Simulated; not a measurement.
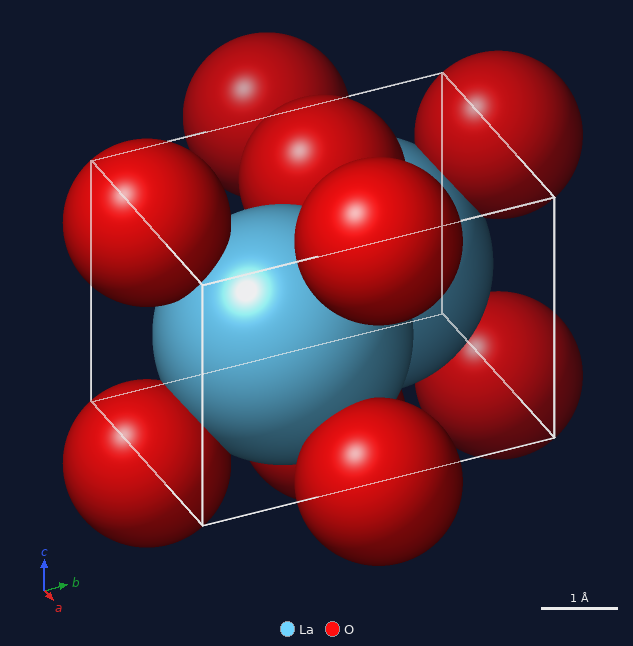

An orthographic space-filling view of the structure, slightly off an axis. The parallelepiped is the conventional unit cell.

La2O3, space group P6/mmm (No. 191), a = 6.371 Å, b = 6.371 Å, c = 3.287 Å, α = 90.00°, β = 90.00°, γ = 120.00°. Source of the structure: a structure as deposited in the Crystallography Open Database. Earlier steps of the study may have refined or changed the cell and positions. It was the input of a calculation with the program.

This one geometry was computed with an electronic-structure code (DFT, plane waves, PAW) at five levels of theory: r2SCAN, PBEsol, PBE with spin-orbit coupling, HSE06 and LDA.

Q: Which level gives the highest pressure at this volume, and what does that say about its equilibrium volume?

A: Highest: PBE with spin-orbit coupling (0.0 GPa), which points to the largest equilibrium volume. Lowest, with the smallest volume: LDA (-5.1 GPa). Levels within 0.5 GPa of each other can't be told apart.

Q: How does the band gap change with the level of theory?

A: LDA: a gap of 1.49 eV on the k-mesh; PBEsol: a gap of 1.55 eV on the k-mesh; PBE with spin-orbit coupling: a gap of 1.60 eV on the k-mesh; r2SCAN: a gap of 1.96 eV on the k-mesh; HSE06: a gap of 2.85 eV on the k-mesh.

Q: Collect the results in a table.

A:
| level | cutoff (eV) | k-mesh of the run's cell | gap (eV) | pressure (GPa) |
| --- | --- | --- | --- | --- |
| r2SCAN | 500 | 6×6×8 | 1.96 | -0.7 |
| PBEsol | 420 | 6×6×8 | 1.55 | -3.0 |
| PBE with spin-orbit coupling | 420 | 6×6×8 | 1.60 | 0.0 |
| HSE06 | 420 | 4×4×6 | 2.85 | -1.8 |
| LDA | 420 | 6×6×8 | 1.49 | -5.1 |

Gaps are taken on the k-mesh, the band path or extra points of each run.

Wall times with 5 atoms in the input: PBEsol single point, 3.6 s; LDA single point, 3.7 s; r2SCAN single point, 8.3 s; PBE single point with spin-orbit coupling, 26 s; HSE06 single point, 58 s. They ran on 4 threads of AMD EPYC 7R13 (Zen 3). Launch command: `dft run input.yaml --threads 4 --pin off --max-ram 8192MiB --backend cpu --events-out ev --progress --plain --runs-dir out`. This isn't a like-for-like benchmark. The hosts were shared, so the times are rough. The program was a development build.
